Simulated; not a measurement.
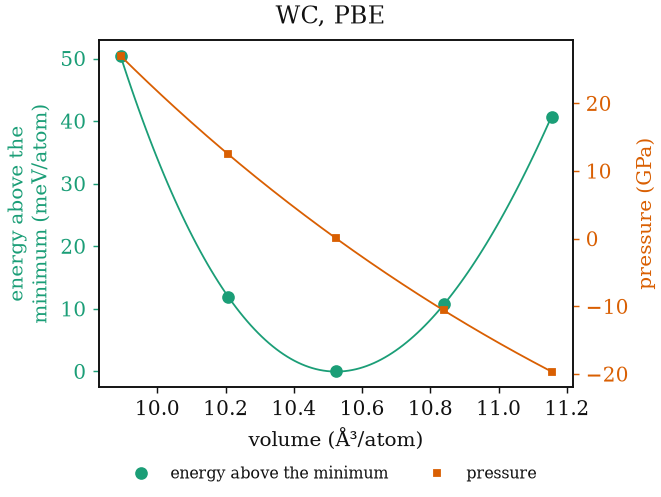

The picture above shows the energy above the minimum and pressure against volume for WC, space group P-6m2 (No. 187).

Cell as given: a = 2.922 Å, b = 2.922 Å, c = 2.847 Å, α = 90.00°, β = 90.00°, γ = 120.00°; 2 atoms.

Method: third-order Birch-Murnaghan fit to density functional energies at scaled volumes of the given relaxed cell, shape and atoms relaxed at each volume (as far as symmetry leaves them free); energies count from the fitted minimum; plane waves with PAW datasets, Γ-centred k mesh. Level: PBE, no spin polarisation.

wave cutoff 420 eV; k mesh 18×18×14; occupations Gaussian; smearing width 0.1 eV.

> Give the fitted equation-of-state parameters.

A third-order Birch–Murnaghan fit gives V0 = 10.52 Å³/atom, B0 = 382 GPa and B′ = 4.3.

> How does the pressure vary with volume?

It falls from 27.03 GPa at volume 9.892 Å³/atom to −19.64 GPa at 11.155 Å³/atom, and changes sign near 10.52 Å³/atom.

> Is there a gap?

No, the levels on the k mesh show a metal at every point.

Wall-clock times with 2 atoms in the input, where recorded: PBE fixed-volume relaxation (4 runs), 38 to 43 s each; PBE cell relaxation, 49 s. They ran on one thread of Arm Neoverse V1. The times give a sense of scale, and aren't a controlled comparison. The hosts were shared, and the program was a development build.
